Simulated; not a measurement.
Run report: BaGe2S5, field-gradient calculation (part 2 of 3)

The same run, continued: BaGe2S5 (Fd-3m, 32 atoms in the cell); DFT, PBE, plane waves, PAW, spin-polarised; cutoff 420 eV, 4×4×4 k-mesh, Fermi–Dirac smearing of 0.02 eV, collinear spins. The structure derives from an entry of the Crystallography Open Database. Some settings of this run were made unusual or wrong on purpose.

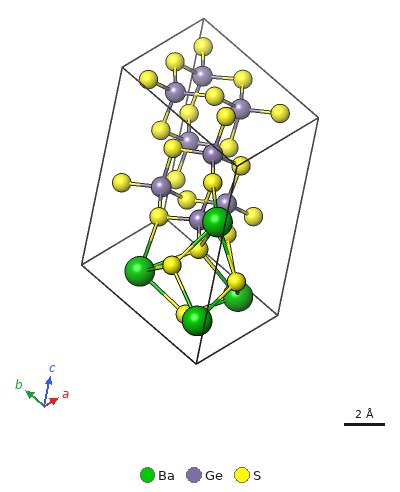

Figure 1. The structure as given in the input (ball-and-stick view of the cell of the calculation, seen at an oblique angle).

Output, continued
```
--- PAW observables at the nuclei: V_zz in 10²¹ V/m², potentials from the cell's mean, atoms counted from 1 ---
  atom   1  Ba V_zz =   -13.667961   η = 0.0000   by run symmetry: allowed   C_q = -77.9956 MHz
            electrostatic potential = -9619.560502 V   contact ρ = 2065458.143317 e/Å³   contact ρ_s (e/Å³): all electrons -0.000006, valence -0.000007
  atom   2  Ba V_zz =   -13.667961   η = 0.0000   by run symmetry: allowed   C_q = -77.9956 MHz
            electrostatic potential = -9619.560502 V   contact ρ = 2065458.143317 e/Å³   contact ρ_s (e/Å³): all electrons -0.000006, valence -0.000007
  atom   3  Ba V_zz =   -13.667961   η = 0.0000   by run symmetry: allowed   C_q = -77.9956 MHz
            electrostatic potential = -9619.560502 V   contact ρ = 2065458.143317 e/Å³   contact ρ_s (e/Å³): all electrons -0.000006, valence -0.000007
  atom   4  Ba V_zz =   -13.667961   η = 0.0000   by run symmetry: allowed   C_q = -77.9956 MHz
            electrostatic potential = -9619.560502 V   contact ρ = 2065458.143317 e/Å³   contact ρ_s (e/Å³): all electrons -0.000006, valence -0.000007
  atom   5  Ge V_zz =    -2.762193   η = 0.0000   by run symmetry: allowed   C_q = +13.0907 MHz
            electrostatic potential = -4318.102071 V   contact ρ = 210238.515361 e/Å³   contact ρ_s (e/Å³): all electrons -0.000013, valence -0.000013
  atom   6  Ge V_zz =    -2.762193   η = 0.0000   by run symmetry: allowed   C_q = +13.0907 MHz
            electrostatic potential = -4318.102071 V   contact ρ = 210238.515361 e/Å³   contact ρ_s (e/Å³): all electrons -0.000013, valence -0.000013
  atom   7  Ge V_zz =    -2.762193   η = 0.0000   by run symmetry: allowed   C_q = +13.0907 MHz
            electrostatic potential = -4318.102071 V   contact ρ = 210238.515361 e/Å³   contact ρ_s (e/Å³): all electrons -0.000013, valence -0.000013
  atom   8  Ge V_zz =    -2.762193   η = 0.0000   by run symmetry: allowed   C_q = +13.0907 MHz
            electrostatic potential = -4318.102071 V   contact ρ = 210238.515361 e/Å³   contact ρ_s (e/Å³): all electrons -0.000013, valence -0.000013
  atom   9  Ge V_zz =    -2.762193   η = 0.0000   by run symmetry: allowed   C_q = +13.0907 MHz
            electrostatic potential = -4318.102071 V   contact ρ = 210238.515361 e/Å³   contact ρ_s (e/Å³): all electrons -0.000013, valence -0.000013
  atom  10  Ge V_zz =    -2.762193   η = 0.0000   by run symmetry: allowed   C_q = +13.0907 MHz
            electrostatic potential = -4318.102071 V   contact ρ = 210238.515361 e/Å³   contact ρ_s (e/Å³): all electrons -0.000013, valence -0.000013
  atom  11  Ge V_zz =    -2.762193   η = 0.0000   by run symmetry: allowed   C_q = +13.0907 MHz
            electrostatic potential = -4318.102071 V   contact ρ = 210238.515361 e/Å³   contact ρ_s (e/Å³): all electrons -0.000013, valence -0.000013
  atom  12  Ge V_zz =    -2.762193   η = 0.0000   by run symmetry: allowed   C_q = +13.0907 MHz
            electrostatic potential = -4318.102071 V   contact ρ = 210238.515361 e/Å³   contact ρ_s (e/Å³): all electrons -0.000013, valence -0.000013
  atom  13  S  V_zz =   +16.932727   η = 0.0000   by run symmetry: allowed   C_q = -28.4145 MHz
            electrostatic potential = -1632.792284 V   contact ρ = 19768.003763 e/Å³   contact ρ_s (e/Å³): all electrons +0.000003, valence +0.000003
  atom  14  S  V_zz =   +16.932727   η = 0.0000   by run symmetry: allowed   C_q = -28.4145 MHz
            electrostatic potential = -1632.792284 V   contact ρ = 19768.003763 e/Å³   contact ρ_s (e/Å³): all electrons +0.000003, valence +0.000003
  atom  15  S  V_zz =   +16.932727   η = 0.0000   by run symmetry: allowed   C_q = -28.4145 MHz
            electrostatic potential = -1632.792284 V   contact ρ = 19768.003763 e/Å³   contact ρ_s (e/Å³): all electrons +0.000003, valence +0.000003
  atom  16  S  V_zz =   +16.932727   η = 0.0000   by run symmetry: allowed   C_q = -28.4145 MHz
            electrostatic potential = -1632.792284 V   contact ρ = 19768.003763 e/Å³   contact ρ_s (e/Å³): all electrons +0.000003, valence +0.000003
  atom  17  S  V_zz =   +16.932727   η = 0.0000   by run symmetry: allowed   C_q = -28.4145 MHz
            electrostatic potential = -1632.792284 V   contact ρ = 19768.003763 e/Å³   contact ρ_s (e/Å³): all electrons +0.000003, valence +0.000003
  atom  18  S  V_zz =   +16.932727   η = 0.0000   by run symmetry: allowed   C_q = -28.4145 MHz
            electrostatic potential = -1632.792284 V   contact ρ = 19768.003763 e/Å³   contact ρ_s (e/Å³): all electrons +0.000003, valence +0.000003
  atom  19  S  V_zz =   +16.932727   η = 0.0000   by run symmetry: allowed   C_q = -28.4145 MHz
            electrostatic potential = -1632.792284 V   contact ρ = 19768.003763 e/Å³   contact ρ_s (e/Å³): all electrons +0.000003, valence +0.000003
  atom  20  S  V_zz =   +16.932727   η = 0.0000   by run symmetry: allowed   C_q = -28.4145 MHz
            electrostatic potential = -1632.792284 V   contact ρ = 19768.003763 e/Å³   contact ρ_s (e/Å³): all electrons +0.000003, valence +0.000003
  atom  21  S  V_zz =   -18.769686   η = 0.3812   by run symmetry: allowed   C_q = +31.4971 MHz
            electrostatic potential = -1632.068987 V   contact ρ = 19769.287331 e/Å³   contact ρ_s (e/Å³): all electrons -0.000008, valence -0.000008
  atom  22  S  V_zz =   -18.769686   η = 0.3812   by run symmetry: allowed   C_q = +31.4971 MHz
            electrostatic potential = -1632.068987 V   contact ρ = 19769.287331 e/Å³   contact ρ_s (e/Å³): all electrons -0.000008, valence -0.000008
  atom  23  S  V_zz =   -18.769686   η = 0.3812   by run symmetry: allowed   C_q = +31.4971 MHz
            electrostatic potential = -1632.068987 V   contact ρ = 19769.287331 e/Å³   contact ρ_s (e/Å³): all electrons -0.000008, valence -0.000008
  atom  24  S  V_zz =   -18.769686   η = 0.3812   by run symmetry: allowed   C_q = +31.4971 MHz
            electrostatic potential = -1632.068987 V   contact ρ = 19769.287331 e/Å³   contact ρ_s (e/Å³): all electrons -0.000008, valence -0.000008
  atom  25  S  V_zz =   -18.769686   η = 0.3812   by run symmetry: allowed   C_q = +31.4971 MHz
            electrostatic potential = -1632.068987 V   contact ρ = 19769.287331 e/Å³   contact ρ_s (e/Å³): all electrons -0.000008, valence -0.000008
  atom  26  S  V_zz =   -18.769686   η = 0.3812   by run symmetry: allowed   C_q = +31.4971 MHz
            electrostatic potential = -1632.068987 V   contact ρ = 19769.287331 e/Å³   contact ρ_s (e/Å³): all electrons -0.000008, valence -0.000008
  atom  27  S  V_zz =   -18.769686   η = 0.3812   by run symmetry: allowed   C_q = +31.4971 MHz
            electrostatic potential = -1632.068987 V   contact ρ = 19769.287331 e/Å³   contact ρ_s (e/Å³): all electrons -0.000008, valence -0.000008
  atom  28  S  V_zz =   -18.769686   η = 0.3812   by run symmetry: allowed   C_q = +31.4971 MHz
            electrostatic potential = -1632.068987 V   contact ρ = 19769.287331 e/Å³   contact ρ_s (e/Å³): all electrons -0.000008, valence -0.000008
  atom  29  S  V_zz =   -18.769686   η = 0.3812   by run symmetry: allowed   C_q = +31.4971 MHz
            electrostatic potential = -1632.068987 V   contact ρ = 19769.287331 e/Å³   contact ρ_s (e/Å³): all electrons -0.000008, valence -0.000008
  atom  30  S  V_zz =   -18.769686   η = 0.3812   by run symmetry: allowed   C_q = +31.4971 MHz
            electrostatic potential = -1632.068987 V   contact ρ = 19769.287331 e/Å³   contact ρ_s (e/Å³): all electrons -0.000008, valence -0.000008
  atom  31  S  V_zz =   -18.769686   η = 0.3812   by run symmetry: allowed   C_q = +31.4971 MHz
            electrostatic potential = -1632.068987 V   contact ρ = 19769.287331 e/Å³   contact ρ_s (e/Å³): all electrons -0.000008, valence -0.000008
  atom  32  S  V_zz =   -18.769686   η = 0.3812   by run symmetry: allowed   C_q = +31.4971 MHz
            electrostatic potential = -1632.068987 V   contact ρ = 19769.287331 e/Å³   contact ρ_s (e/Å³): all electrons -0.000008, valence -0.000008
--- Band table (eV; the first three rows and the last of 16) ---
  k-point 0 ↑: bands = ["-21.4969", "-21.4913", "-21.4913", "-21.4913", "-19.4877", "-19.4877", "-19.4874", "-19.4874", "-19.4790", "-19.4790", "-19.4790", "-19.4789", "-19.4789", "-19.4789", "-19.4777", "-19.4776", "-19.4675", "-19.4675", "-19.4675", "-19.4674", "-19.4674", "-19.4674", "-19.4600", "-19.4600", "-19.4600", "-19.4599", "-19.4599", "-19.4599", "-19.4183", "-19.4183", "-19.4183", "-19.4183", "-19.4183", "-19.4183", "-19.4148", "-19.4148", "-19.4148", "-19.4148", "-19.4082", "-19.4082",
      "-19.4082", "-19.4081", "-19.4081", "-19.4081", "-9.2519", "-9.1146", "-8.1506", "-8.1506", "-8.1506", "-8.0264", "-8.0264", "-8.0264", "-7.6362", "-7.1454", "-7.1454", "-7.0631", "-7.0631", "-7.0631", "-6.9319", "-6.9319", "-6.7317", "-6.7317", "-6.7317", "-6.6792", "-6.6792", "-6.6792", "-6.6787", "-6.6787", "-6.5146", "-6.3967", "-6.3967", "-6.3967", "-5.8234", "-5.8234", "-5.8234", "-5.4256", "-2.5062", "-2.5062", "-2.5062", "-2.3402",
      "-2.3402", "-2.3402", "-0.9557", "-0.7043", "0.2863", "0.6584", "0.6878", "0.6878", "0.6878", "0.8291", "0.8291", "0.8291", "1.4783", "1.4783", "1.4783", "1.7810", "1.7810", "1.7810", "2.1056", "2.1056", "2.1056", "2.4571", "2.4571", "2.6182", "2.6182", "2.6182", "2.8391", "2.8391", "3.4725", "3.4725", "3.4725", "3.5341", "3.5341", "3.8218", "3.8218", "3.9459", "3.9459", "3.9459", "4.0045", "4.0045",
      "4.0045", "4.1231", "4.1231", "4.1231", "4.2782", "4.2782", "4.2782", "4.6274", "4.6274", "4.6274", "4.7728", "4.7728", "4.7728", "4.8515", "4.8515", "4.8515", "7.0508", "7.2097", "7.3524", "7.3524", "7.3524", "7.9601", "8.3351", "8.3351", "8.3351", "8.8364", "8.9739", "8.9739", "9.2257", "9.2257", "9.7263", "9.7263", "9.7263", "9.7780", "9.7780", "9.7780", "9.8027", "9.8027", "9.9008", "9.9008",
      "9.9008", "10.2116", "10.2116", "10.2116", "10.5892", "10.6295", "10.6295", "10.6295", "10.6424", "10.6424", "10.6424", "10.8030", "10.8030", "10.8030", "11.1677", "11.1677"]
  k-point 1 ↑: bands = ["-21.4963", "-21.4919", "-21.4913", "-21.4913", "-19.4876", "-19.4876", "-19.4875", "-19.4875", "-19.4790", "-19.4790", "-19.4790", "-19.4789", "-19.4789", "-19.4789", "-19.4777", "-19.4777", "-19.4675", "-19.4674", "-19.4674", "-19.4674", "-19.4674", "-19.4674", "-19.4599", "-19.4599", "-19.4599", "-19.4599", "-19.4599", "-19.4599", "-19.4183", "-19.4183", "-19.4183", "-19.4183", "-19.4183", "-19.4183", "-19.4148", "-19.4148", "-19.4148", "-19.4148", "-19.4082", "-19.4082",
      "-19.4082", "-19.4081", "-19.4081", "-19.4081", "-9.2399", "-9.1226", "-8.1667", "-8.1357", "-8.1357", "-8.0496", "-8.0418", "-8.0418", "-7.5443", "-7.1109", "-7.1082", "-7.1082", "-7.0775", "-7.0775", "-6.9340", "-6.9340", "-6.9146", "-6.7981", "-6.7981", "-6.7316", "-6.7079", "-6.7079", "-6.6787", "-6.6787", "-6.4006", "-6.2775", "-6.2775", "-6.1809", "-5.8677", "-5.8677", "-5.8058", "-5.5256", "-2.5265", "-2.4894", "-2.4832", "-2.4832",
      "-2.3681", "-2.3681", "-0.8888", "-0.7030", "0.5176", "0.6595", "0.6595", "0.6979", "0.8029", "0.8139", "0.8139", "0.8156", "1.4468", "1.5018", "1.5018", "1.7646", "1.7646", "1.7975", "2.1772", "2.1772", "2.1979", "2.3427", "2.5364", "2.5364", "2.6493", "2.6493", "2.8560", "2.8560", "3.4821", "3.4852", "3.4852", "3.5092", "3.5092", "3.7538", "3.7538", "3.7811", "3.9468", "3.9468", "4.0115", "4.0582",
      "4.0582", "4.0755", "4.1696", "4.1696", "4.2638", "4.2668", "4.2668", "4.3251", "4.5326", "4.5326", "4.6504", "4.6504", "4.6754", "4.7198", "4.7198", "4.9046", "7.2037", "7.4366", "7.5784", "7.5784", "7.7526", "8.1826", "8.1826", "8.2198", "8.3999", "8.6682", "9.0956", "9.0956", "9.1360", "9.1360", "9.5740", "9.5740", "9.6861", "9.7735", "9.8368", "9.8368", "9.9710", "9.9710", "10.0811", "10.1260",
      "10.1260", "10.1576", "10.2952", "10.2952", "10.3234", "10.4530", "10.4698", "10.4698", "10.7237", "10.7237", "10.7790", "10.8851", "10.8851", "10.8910", "10.9216", "11.1032"]
  k-point 2 ↑: bands = ["-21.4955", "-21.4927", "-21.4913", "-21.4913", "-19.4876", "-19.4876", "-19.4875", "-19.4875", "-19.4790", "-19.4790", "-19.4790", "-19.4789", "-19.4789", "-19.4789", "-19.4777", "-19.4777", "-19.4675", "-19.4674", "-19.4674", "-19.4674", "-19.4674", "-19.4674", "-19.4599", "-19.4599", "-19.4599", "-19.4599", "-19.4599", "-19.4599", "-19.4183", "-19.4183", "-19.4183", "-19.4183", "-19.4183", "-19.4183", "-19.4148", "-19.4148", "-19.4148", "-19.4148", "-19.4082", "-19.4082",
      "-19.4082", "-19.4082", "-19.4081", "-19.4081", "-9.2228", "-9.1367", "-8.1537", "-8.1173", "-8.1173", "-8.0959", "-8.0596", "-8.0596", "-7.4320", "-7.1770", "-7.1047", "-7.1047", "-7.0625", "-7.0625", "-7.0400", "-6.9323", "-6.9323", "-6.8332", "-6.8332", "-6.7474", "-6.7474", "-6.7316", "-6.6748", "-6.6748", "-6.3811", "-6.1615", "-6.1615", "-5.9337", "-5.9337", "-5.8668", "-5.8268", "-5.7059", "-2.6232", "-2.5454", "-2.4421", "-2.4421",
      "-2.4140", "-2.4140", "-0.8341", "-0.7086", "0.6368", "0.6368", "0.7109", "0.7948", "0.7948", "0.7991", "0.9001", "0.9049", "1.3929", "1.5622", "1.5622", "1.6859", "1.6859", "1.7823", "2.0640", "2.2814", "2.3665", "2.3665", "2.4146", "2.4146", "2.8186", "2.8186", "2.8865", "2.8865", "3.4526", "3.4798", "3.4798", "3.5126", "3.5126", "3.6307", "3.7215", "3.7215", "3.7845", "3.7845", "3.9576", "4.0188",
      "4.0328", "4.2039", "4.2039", "4.2053", "4.2053", "4.3099", "4.3099", "4.3929", "4.4485", "4.4485", "4.5042", "4.5042", "4.5512", "4.5512", "4.5851", "4.9294", "7.2099", "7.7433", "7.8108", "7.8108", "8.1098", "8.1098", "8.2145", "8.4722", "8.5870", "8.5924", "8.9623", "8.9623", "9.2722", "9.2722", "9.3054", "9.3054", "9.3392", "9.8878", "9.8906", "9.8906", "9.9837", "9.9920", "10.0346", "10.0346",
      "10.3765", "10.4257", "10.4257", "10.5032", "10.5032", "10.5805", "10.5967", "10.5967", "10.6887", "10.8154", "10.8154", "10.9034", "10.9034", "10.9353", "10.9630", "11.2941"]
  k-point 7 ↓: bands = ["-21.4941", "-21.4941", "-21.4913", "-21.4913", "-19.4875", "-19.4875", "-19.4875", "-19.4875", "-19.4789", "-19.4789", "-19.4789", "-19.4789", "-19.4789", "-19.4789", "-19.4777", "-19.4777", "-19.4675", "-19.4675", "-19.4674", "-19.4674", "-19.4674", "-19.4674", "-19.4599", "-19.4599", "-19.4599", "-19.4599", "-19.4599", "-19.4599", "-19.4183", "-19.4183", "-19.4183", "-19.4183", "-19.4183", "-19.4183", "-19.4148", "-19.4148", "-19.4148", "-19.4148", "-19.4082", "-19.4082",
      "-19.4082", "-19.4082", "-19.4081", "-19.4081", "-9.1793", "-9.1793", "-8.1677", "-8.1677", "-8.0793", "-8.0793", "-8.0559", "-8.0559", "-7.3266", "-7.3266", "-7.0775", "-7.0775", "-7.0126", "-7.0126", "-6.9751", "-6.9751", "-6.9240", "-6.9240", "-6.8951", "-6.8951", "-6.7268", "-6.7268", "-6.6929", "-6.6929", "-6.1615", "-6.1615", "-6.0215", "-6.0215", "-5.8941", "-5.8941", "-5.8102", "-5.8102", "-2.6322", "-2.6322", "-2.4404", "-2.4404",
      "-2.4308", "-2.4308", "-0.7506", "-0.7506", "0.6632", "0.6632", "0.7248", "0.7248", "0.7639", "0.7639", "1.2802", "1.2802", "1.4018", "1.4018", "1.6437", "1.6437", "1.6466", "1.6466", "1.7981", "1.7981", "2.5820", "2.5820", "2.6155", "2.6155", "2.8628", "2.8628", "2.8732", "2.8732", "3.2252", "3.2252", "3.4040", "3.4040", "3.7367", "3.7367", "3.7540", "3.7540", "3.8433", "3.8433", "3.9254", "3.9254",
      "4.1336", "4.1336", "4.2271", "4.2271", "4.2626", "4.2626", "4.3095", "4.3095", "4.3950", "4.3950", "4.4149", "4.4149", "4.4779", "4.4779", "4.6029", "4.6029", "7.6465", "7.6465", "7.9947", "7.9947", "8.1662", "8.1662", "8.3712", "8.3712", "8.5627", "8.5627", "9.0659", "9.0659", "9.2870", "9.2870", "9.5384", "9.5384", "9.5930", "9.5930", "9.7376", "9.7376", "9.9042", "9.9042", "10.1103", "10.1103",
      "10.2132", "10.2132", "10.3180", "10.3180", "10.5157", "10.5157", "10.5875", "10.5875", "10.7291", "10.7291", "10.9506", "10.9506", "11.0051", "11.0051", "11.2498", "11.2498"]
--- Löwdin populations: 32 sites ---
  site symbol       q [e]    m [muB]
     0     Ba      8.3261    -0.0000
     1     Ba      8.3261    -0.0000
     2     Ba      8.3261    -0.0000
     3     Ba      8.3261    -0.0000
     4     Ge     13.3945    -0.0000
     5     Ge     13.3945    -0.0000
     6     Ge     13.3945    -0.0000
     7     Ge     13.3945    -0.0000
     8     Ge     13.3945    -0.0000
     9     Ge     13.3945    -0.0000
    10     Ge     13.3945    -0.0000
    11     Ge     13.3945    -0.0000
    12      S      6.7134     0.0000
    13      S      6.7134     0.0000
    14      S      6.7134     0.0000
    15      S      6.7134     0.0000
    16      S      6.7134     0.0000
    17      S      6.7134     0.0000
    18      S      6.7134     0.0000
    19      S      6.7134     0.0000
    20      S      6.2972    -0.0000
    21      S      6.2972    -0.0000
    22      S      6.2972    -0.0000
    23      S      6.2972    -0.0000
    24      S      6.2972    -0.0000
    25      S      6.2972    -0.0000
    26      S      6.2972    -0.0000
    27      S      6.2972    -0.0000
    28      S      6.2972    -0.0000
    29      S      6.2972    -0.0000
    30      S      6.2972    -0.0000
    31      S      6.2972    -0.0000
  spilling = 0.008332 (of n_electrons = 272.000000)
```

File populations.tsv
```
# site	symbol	l	j	q_up	q_dn
# orbitals = lowdin
# n_electrons = 272.000000
# spilling = 0.008332
0	Ba	0_5S	-	0.994134	0.994134
0	Ba	0_6S	-	0.174990	0.174990
0	Ba	1_5P	-	2.993950	2.993950
1	Ba	0_5S	-	0.994134	0.994134
1	Ba	0_6S	-	0.174990	0.174990
1	Ba	1_5P	-	2.993950	2.993950
2	Ba	0_5S	-	0.994134	0.994134
2	Ba	0_6S	-	0.174990	0.174990
2	Ba	1_5P	-	2.993950	2.993950
3	Ba	0_5S	-	0.994134	0.994134
3	Ba	0_6S	-	0.174990	0.174990
3	Ba	1_5P	-	2.993950	2.993950
4	Ge	0_4S	-	0.599715	0.599715
4	Ge	1_4P	-	1.099047	1.099047
4	Ge	2_3D	-	4.998489	4.998489
5	Ge	0_4S	-	0.599715	0.599715
5	Ge	1_4P	-	1.099047	1.099047
5	Ge	2_3D	-	4.998489	4.998489
6	Ge	0_4S	-	0.599715	0.599715
6	Ge	1_4P	-	1.099047	1.099047
6	Ge	2_3D	-	4.998489	4.998489
7	Ge	0_4S	-	0.599715	0.599715
7	Ge	1_4P	-	1.099047	1.099047
7	Ge	2_3D	-	4.998489	4.998489
8	Ge	0_4S	-	0.599715	0.599715
8	Ge	1_4P	-	1.099047	1.099047
8	Ge	2_3D	-	4.998489	4.998489
9	Ge	0_4S	-	0.599715	0.599715
9	Ge	1_4P	-	1.099047	1.099047
9	Ge	2_3D	-	4.998489	4.998489
```

Run times: of two timed runs behind this (inputs of 32 atoms), the shorter needed 1.9 min of wall time and the longer 5.9 min, on one thread of Arm Neoverse V2. Launch command: `dft run input.yaml --threads 1 --pin off --max-ram 3072MiB --backend cpu --events-out ev --progress --plain --runs-dir out`. The hosts were shared with other jobs. The program was a development build.
